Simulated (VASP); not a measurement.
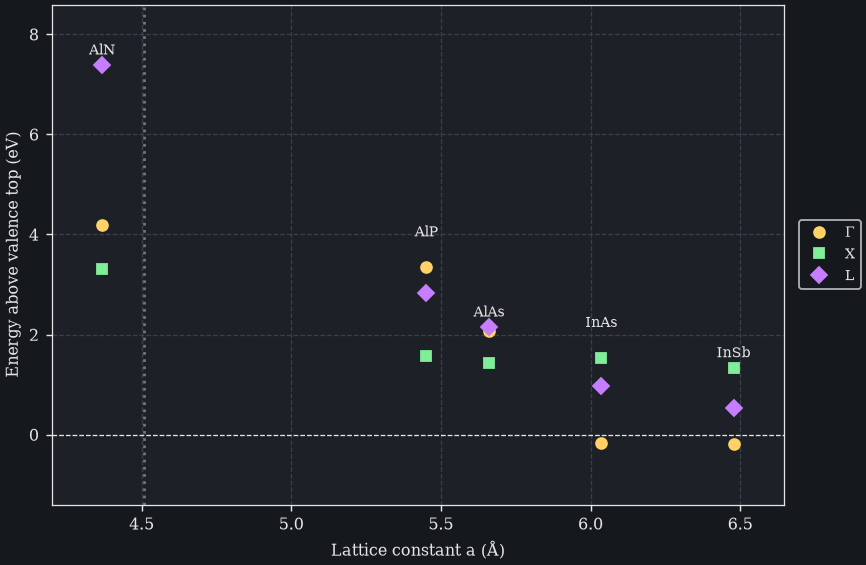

Lowest conduction level at each named k point, counted from the valence-band top at Γ, for six zincblende crystals against the lattice constant, each in its database cell. A negative value at Γ means that the s-like level, then filled, lies under the p-like triplet: the bands are inverted and there is no gap. All by VASP with PBE, without spin-orbit coupling, no moments; potentials: VASP PAW PBE potentials, release 64 (Al, N) (AlN); VASP PAW PBE potentials, release 64 (Ga_d, N) (GaN); VASP PAW PBE potentials, release 64 (P, Al) (AlP); VASP PAW PBE potentials, release 64 (As, Al) (AlAs); VASP PAW PBE potentials, release 64 (In_d, As) (InAs); VASP PAW PBE potentials, release 64 (In_d, Sb) (InSb).

| compound | a (Å) | k mesh | Γ (eV) | X (eV) | L (eV) |
| --- | --- | --- | --- | --- | --- |
| AlN | 4.368 | 10×10×10 | 4.20 | 3.32 | 7.38 |
| AlP | 5.451 | 8×8×8 | 3.35 | 1.57 | 2.83 |
| AlAs | 5.661 | 8×8×8 | 2.06 | 1.43 | 2.14 |
| InAs | 6.036 | 8×8×8 | −0.17 | 1.54 | 0.97 |
| InSb | 6.478 | 12×12×12 | −0.19 | 1.33 | 0.54 |

> GaN (a = 4.507 Å, dotted line) is left out. Estimate its value at Γ.

A straight line through the other values at Γ gives 4.36 eV. The run gives 1.72 eV at Γ, 3.35 eV at X and 4.64 eV at L, so the line misses by 2.64 eV: a straight line in the lattice constant doesn't capture this level.

> With the valence top at Γ, which of these have their lowest conduction level there too?

GaN (direct among these points); AlN has it at X, AlP has it at X and AlAs has it at X. InAs and InSb are inverted, with no gap.

Spin-orbit coupling is left out, which matters for Sb, In and As. LDA, GGA and most meta-GGA functionals understate gaps. The usual form of AlN is wurtzite. The usual form of GaN is wurtzite. InSb: the cell was derived from a database entry in an earlier step, so it needn't be the measured one. Measured InAs has a positive gap at its own volume; this functional understates it. Measured InSb has a positive gap at its own volume; this functional understates it. The cells aren't all at rest for this functional, so they lie at different pressures.

Timing: 6 timed runs behind this (PBE single point; inputs of 2 atoms) needed 7.3 to 36 s of wall time each (median 16 s), on one MPI rank of various AMD EPYC and Intel Xeon processors. Launch command: `mpirun -np 1 vasp_std > vasp.out`. The hosts were shared, so the times are rough.
